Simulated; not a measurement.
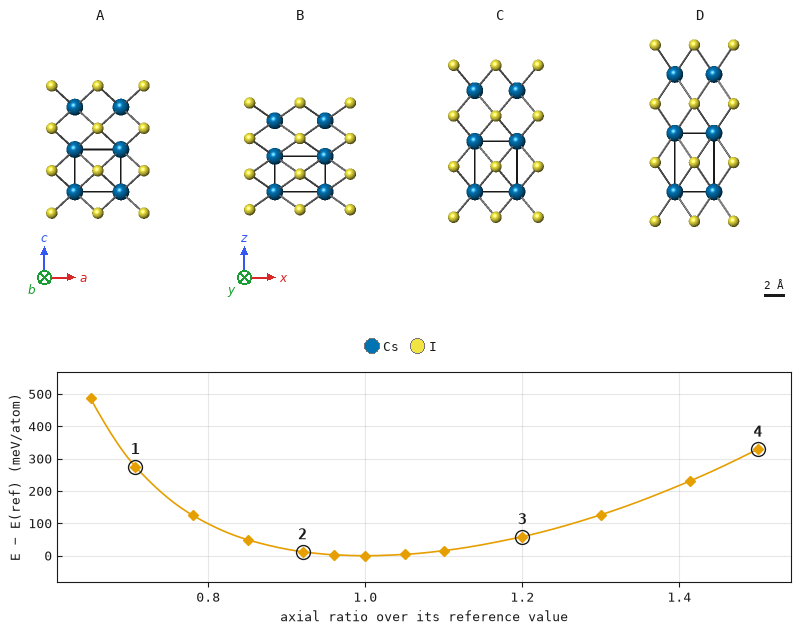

Solid CsI (Pm-3m): the ratio of the cell's length along z to its lengths across, counted as 1 for the reference, is changed at fixed volume (a tetragonal or Bain path), with the atoms kept at their fractional coordinates. x, y and z are the Cartesian axes of the input. The frames are shuffled; the numbered points of the plot belong to them. A ball-and-stick model of the cell of the calculation, repeated 1 × 1 × 2 with one cell outlined, seen along the b axis.

Computed with DFT PBEsol, scalar-relativistic, plane waves, PAW. (plane-wave cutoff 420 eV; k-point mesh 6 × 6 × 6; occupations gaussian; smearing width 0.05 eV; no spin polarisation). Energies (free energies at the smearing named) are counted from the cell as listed in its source, which wasn't relaxed.

> Match the frames to the points.

Point 1 is frame B (the relative ratio 0.707, 276 meV/atom); 2 is frame A (the relative ratio 0.92, 12 meV/atom); 3 is frame C (the relative ratio 1.20, 59 meV/atom); 4 is frame D (the relative ratio 1.50, 330 meV/atom). The lowest computed point lies at the relative ratio 1.00 (0 meV/atom). The end points stand at 486 meV/atom (0.65) and 330 meV/atom (1.50). The distortion takes the space group from Pm-3m to P4/mmm. At the relative ratio 1.50 the cell of the drawing goes a 4.567 → 3.989 Å, b 4.567 → 3.989 Å, c 4.567 → 5.984 Å.

Run times: 13 of the runs behind this (PBEsol single point; inputs of 2 atoms) took 1.9 to 3.3 s of wall time each (median 3.1 s), on one thread (processor not recorded). The program was a development build.
